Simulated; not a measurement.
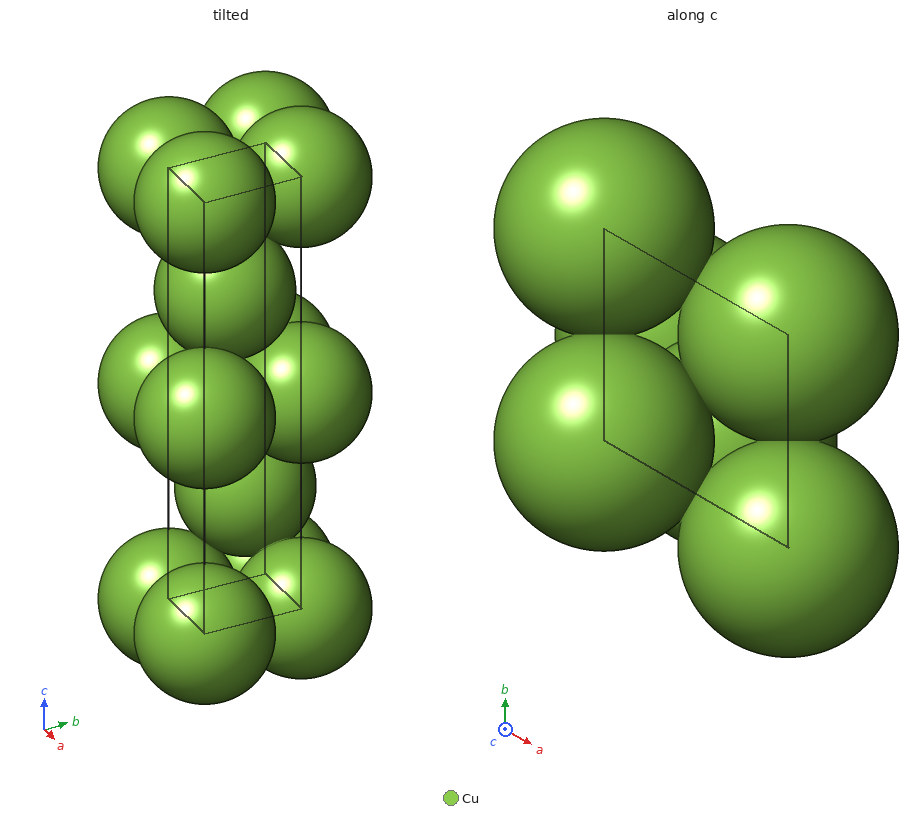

We look at a space-filling model of the crystal slightly off an axis and along the c axis. The parallelepiped is the conventional unit cell. Cell: a = 2.531 Å, b = 2.531 Å, c = 8.262 Å, α = 90.00°, β = 90.00°, γ = 120.00°.

What can be read from this drawing?

- The element is copper.
- The symmetry is that of P6_3/mmc (No. 194), on a primitive hexagonal lattice.
- The structure is of the kind named double hexagonal close-packed (α-La type).
- The cell holds four atoms.
- The Cu atoms are each bonded to twelve Cu at about 2.5 Å.

It goes back to a structure listed in the Materials Project. Earlier steps of the study, as a rule a relaxation of our own, may have changed the cell and positions, so they can lie some per cent off the listed ones. It was run through an electronic-structure code as a DFT input.

A run of the PBEsol single point behind this (4 atoms in its input) took 1.3 s of wall time on one thread of AMD EPYC 9R45 (Zen 5), with a peak memory of 0.41 GiB. The host was shared with other jobs. The program was a development build.
